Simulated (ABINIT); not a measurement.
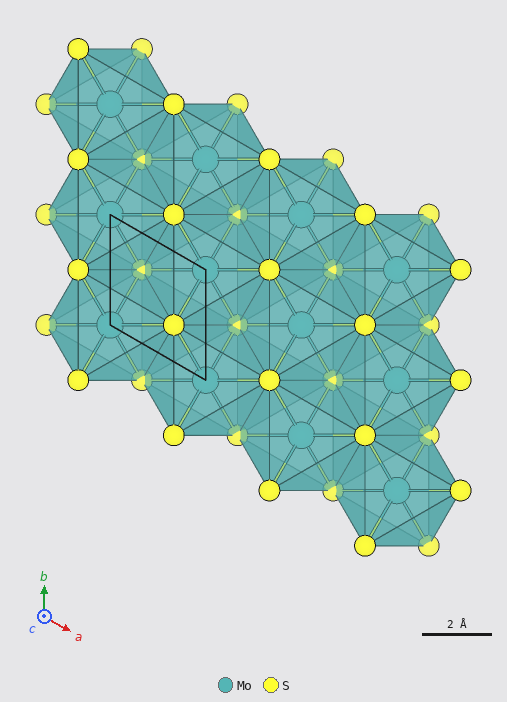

*The structure as given in the input (polyhedral view of the cell of the calculation, repeated 3 × 2 × 1, along the c axis; polyhedra are completed across the faces of the cell). An atom can appear more than once, as a periodic image.*

# Optical-spectrum calculation of MoS2 (part 1 of 2)

The run: optical-spectrum calculation of MoS2 (3 atoms in the cell). Method and program: Kohn-Sham DFT of a periodic cell, PBEsol, PseudoDojo NC SR PBEsol v0.4.1 standard, no spin polarisation (ABINIT 10.8.3).

The structure derives from a Materials Project entry.

The input:
```
# Datasets
ndtset 3

# Pseudopotentials
pp_dirpath "./"
pseudos "Mo.upf, S.upf"

# Structure
acell 6.0990240984 6.0990240983 11.9288459328
rprim
     1.0000000000     0.0000000000     0.0000000000
    -0.5000000000     0.8660254038     0.0000000000
     0.0000000000     0.0000000000     1.0000000000
ntypat 2
znucl 42 16
natom 3
typat 1 2 2
xred
            0.0            0.0            1/2
            2/3            1/3   0.7446806800
            1/3            2/3   0.2553193200

# Plane-wave basis
ecut 36.0

# k points
ngkpt 10 10 4
nshiftk 1
shiftk 0.0 0.0 0.5
istwfk *1

# Exchange and correlation
ixc -116133

# Bands and occupations
occopt 3
tsmear 0.05 eV

# SCF cycle
nstep 80

# Output
iomode 3
prteig 0
prtebands 0

# Dataset 1: ground state
nband1 17
tolvrs1 1.0e-12
prtden1 1
prtwf1 0
kptopt1 1

# Dataset 2: empty bands at fixed density
iscf2 -3
getden2 1
nband2 23
nbdbuf2 4
tolwfr2 1.0e-12
nstep2 120
prtden2 0
kptopt2 1

# Dataset 3: wave functions and velocity matrix elements in the full zone
optdriver3 8
wfk_task3 "wfk_optics_fullbz"
getwfk3 2
nband3 19
kptopt3 1
prtevk3 1
inclvkb3 2
```

File optic.abi:
```
&FILES
 ddkfile_1 = 'runo_DS3_1_EVK.nc',
 ddkfile_2 = 'runo_DS3_2_EVK.nc',
 ddkfile_3 = 'runo_DS3_3_EVK.nc',
 wfkfile = 'runo_DS3_WFK.nc'
/
&PARAMETERS
 broadening = 0.007350,
 domega = 0.002,
 maxomega = 0.8,
 scissor = 0.000000,
 tolerance = 0.002
/
&COMPUTATIONS
 num_lin_comp = 2,
 lin_comp = 11,33,
 num_nonlin_comp = 0
/
```

Launch command:
```bash
abinit run.abi > log 2>&1
optic optic.abi > optic.log 2>&1
```

Output:
```
.Version 10.8.3 of ABINIT
 DATASET    1 : space group P-3 m 1 (#164); Bravais hP (primitive hexag.)
================================================================================
 Values of the parameters that define the memory need for DATASET  1.
     intxc =       0    ionmov =       0      iscf =       7    lmnmax =       6
     lnmax =       6     mgfft =      72  mpssoang =       3    mqgrid =    3222
     natom =       3  nloc_mem =       1    nspden =       1   nspinor =       1
    nsppol =       1      nsym =      12    n1xccc =    2501    ntypat =       2
    occopt =       3   xclevel =       2
       mpw =        3980          nfft =       93312          nkpt =          44
================================================================================
================================================================================

 DATASET    2 : space group P-3 m 1 (#164); Bravais hP (primitive hexag.)
================================================================================
 Values of the parameters that define the memory need for DATASET  2.
     intxc =       0    ionmov =       0      iscf =      -3    lmnmax =       6
     lnmax =       6     mgfft =      72  mpssoang =       3    mqgrid =    3222
     natom =       3  nloc_mem =       1    nspden =       1   nspinor =       1
    nsppol =       1      nsym =      12    n1xccc =    2501    ntypat =       2
    occopt =       3   xclevel =       2
       mpw =        3980          nfft =       93312          nkpt =          44
================================================================================
================================================================================

 DATASET    3 : space group P-3 m 1 (#164); Bravais hP (primitive hexag.)
================================================================================
 Values of the parameters that define the memory need for DATASET  3.
     intxc =       0    ionmov =       0      iscf =       7    lmnmax =       6
     lnmax =       6     mgfft =      72  mpssoang =       3    mqgrid =    3222
     natom =       3  nloc_mem =       1    nspden =       1   nspinor =       1
    nsppol =       1      nsym =      12    n1xccc =    2501    ntypat =       2
    occopt =       3   xclevel =       2
       mpw =        3980          nfft =       93312          nkpt =          44
================================================================================
================================================================================

--------------------------------------------------------------------------------
------------- Echo of variables that govern the present computation ------------
--------------------------------------------------------------------------------
 -outvars: echo values of preprocessed input variables --------
            acell      6.0990240984E+00  6.0990240983E+00  1.1928845933E+01 Bohr
              amu      9.59400000E+01  3.20660000E+01
             ecut      3.60000000E+01 Hartree
           getden1          0
           getden2          1
           getden3          0
           getwfk1          0
           getwfk2          0
           getwfk3          2
             iscf1          7
             iscf2         -3
             iscf3          7
              ixc     -116133
           jdtset        1    2    3
         kptrlatt       10    0    0      0   10    0      0    0    4
          kptrlen      4.77153837E+01
            natom           3
            nband1         17
            nband2         23
            nband3         19
           nbdbuf1          0
           nbdbuf2          4
           nbdbuf3          0
           ndtset           3
            ngfft          36      36      72
             nkpt          44
            nstep1         80
            nstep2        120
            nstep3         80
             nsym          12
           ntypat           2
           occopt           3
        optdriver1          0
        optdriver2          0
        optdriver3          8
           prtden1          1
           prtden2          0
           prtden3          1
        prtebands           0
           prteig           0
           prtevk1          0
           prtevk2          0
           prtevk3          1
            prtwf1          0
            prtwf2          1
            prtwf3          1
            rprim      1.0000000000E+00  0.0000000000E+00  0.0000000000E+00
                      -5.0000000000E-01  8.6602540380E-01  0.0000000000E+00
                       0.0000000000E+00  0.0000000000E+00  1.0000000000E+00
           shiftk      0.00000000E+00  0.00000000E+00  5.00000000E-01
          spgroup         164
           tolvrs1     1.00000000E-12
           tolvrs2     0.00000000E+00
           tolvrs3     0.00000000E+00
           tolwfr1     0.00000000E+00
           tolwfr2     1.00000000E-12
           tolwfr3     0.00000000E+00
           tsmear      1.83746611E-03 Hartree
            typat      1  2  2
         wfk_task1          0
         wfk_task2          0
         wfk_task3          7
           xangst      0.0000000000E+00  0.0000000000E+00  3.1562367079E+00
                       1.6137322797E+00  9.3168876610E-01  4.7007769957E+00
                       1.7639517919E-11  1.8633775322E+00  1.6116964200E+00
            xcart      0.0000000000E+00  0.0000000000E+00  5.9644229664E+00
                       3.0495120492E+00  1.7606366025E+00  8.8831811009E+00
                       3.3333857860E-11  3.5212732050E+00  3.0456648319E+00
             xred      0.0000000000E+00  0.0000000000E+00  5.0000000000E-01
                       6.6666666667E-01  3.3333333333E-01  7.4468068000E-01
                       3.3333333333E-01  6.6666666667E-01  2.5531932000E-01
            znucl       42.00000   16.00000

================================================================================

 chkinp: Checking input parameters for consistency, jdtset=   1.

 chkinp: Checking input parameters for consistency, jdtset=   2.

 chkinp: Checking input parameters for consistency, jdtset=   3.

================================================================================
== DATASET  1 ==================================================================

--- !DatasetInfo
iteration_state: {dtset: 1, }
dimensions: {natom: 3, nkpt: 44, mband: 17, nsppol: 1, nspinor: 1, nspden: 1, mpw: 3980, }
cutoff_energies: {ecut:  36.0, pawecutdg:  -1.0, }
electrons: {nelect:   2.60000000E+01, charge:   0.00000000E+00, occopt:   3.00000000E+00, tsmear:   1.83746611E-03, }
meta: {optdriver: 0, ionmov: 0, optcell: 0, iscf: 7, paral_kgb: 0, }
...

 Real(R)+Recip(G) space primitive vectors, cartesian coordinates (Bohr,Bohr^-1):
 R(1)=  6.0990241  0.0000000  0.0000000  G(1)=  0.1639607  0.0946627  0.0000000
 R(2)= -3.0495120  5.2819098  0.0000000  G(2)=  0.0000000  0.1893255  0.0000000
 R(3)=  0.0000000  0.0000000 11.9288459  G(3)=  0.0000000  0.0000000  0.0838304
 Unit cell volume ucvol=  3.8428175E+02 bohr^3
 Angles (23,13,12)=  9.00000000E+01  9.00000000E+01  1.20000000E+02 degrees

 getcut: wavevector=  0.0000  0.0000  0.0000  ngfft=  36  36  72
         ecut(hartree)=     36.000   => boxcut(ratio)=   2.18537

--- Pseudopotential description ------------------------------------------------
- pspini: atom type   1  psp file is ./Mo.upf
  42.00000  14.00000  180301                  znucl, zion, pspdat
12 -116133 2 -1 1640                          pspcod,pspxc,lmax,lloc,mmax
     nproj     2     2     2

- pspini: atom type   2  psp file is ./S.upf
  16.00000   6.00000  180301                  znucl, zion, pspdat
12 -116133 2 -1 1146                          pspcod,pspxc,lmax,lloc,mmax
     nproj     2     2     2

   8.68054243E+02                                ecore*ucvol(ha*bohr**3)
--------------------------------------------------------------------------------

================================================================================

--- !BeginCycle
iteration_state: {dtset: 1, }
solver: {iscf: 7, nstep: 80, nline: 4, wfoptalg: 0, }
tolerances: {tolvrs: 1.00E-12, }
...

     iter   Etot(hartree)      deltaE(h)  residm     vres2
 ETOT  1  -92.063856240969    -9.206E+01 9.302E-02 2.301E+03
 ETOT  2  -90.463052396148     1.601E+00 1.038E-01 2.304E+04
 ETOT  3  -92.381621929090    -1.919E+00 2.355E-02 3.190E+01
 ETOT  4  -92.384012077570    -2.390E-03 2.794E-02 3.116E+00
 ETOT  5  -92.384484165804    -4.721E-04 2.240E-03 1.421E+00
 ETOT  6  -92.384586156539    -1.020E-04 1.904E-03 2.126E-01
 ETOT  7  -92.384595537114    -9.381E-06 4.500E-04 2.050E-02
 ETOT  8  -92.384596582669    -1.046E-06 6.823E-04 8.994E-05
 ETOT  9  -92.384596585118    -2.448E-09 1.980E-04 5.184E-06
 ETOT 10  -92.384596585930    -8.121E-10 3.025E-04 3.665E-07
 ETOT 11  -92.384596585976    -4.606E-11 8.163E-05 5.214E-09
 ETOT 12  -92.384596585977    -8.527E-13 1.255E-04 4.903E-11
 ETOT 13  -92.384596585978    -1.322E-12 3.295E-05 1.387E-12
 ETOT 14  -92.384596585978     1.421E-13 5.086E-05 9.967E-14

 At SCF step   14       vres2   =  9.97E-14 < tolvrs=  1.00E-12 =>converged.

 Cartesian components of stress tensor (hartree/bohr^3)
  sigma(1 1)=  1.61772916E-04  sigma(3 2)=  0.00000000E+00
  sigma(2 2)=  1.61772916E-04  sigma(3 1)=  0.00000000E+00
  sigma(3 3)=  2.79055580E-05  sigma(2 1)= -5.71763794E-14
```
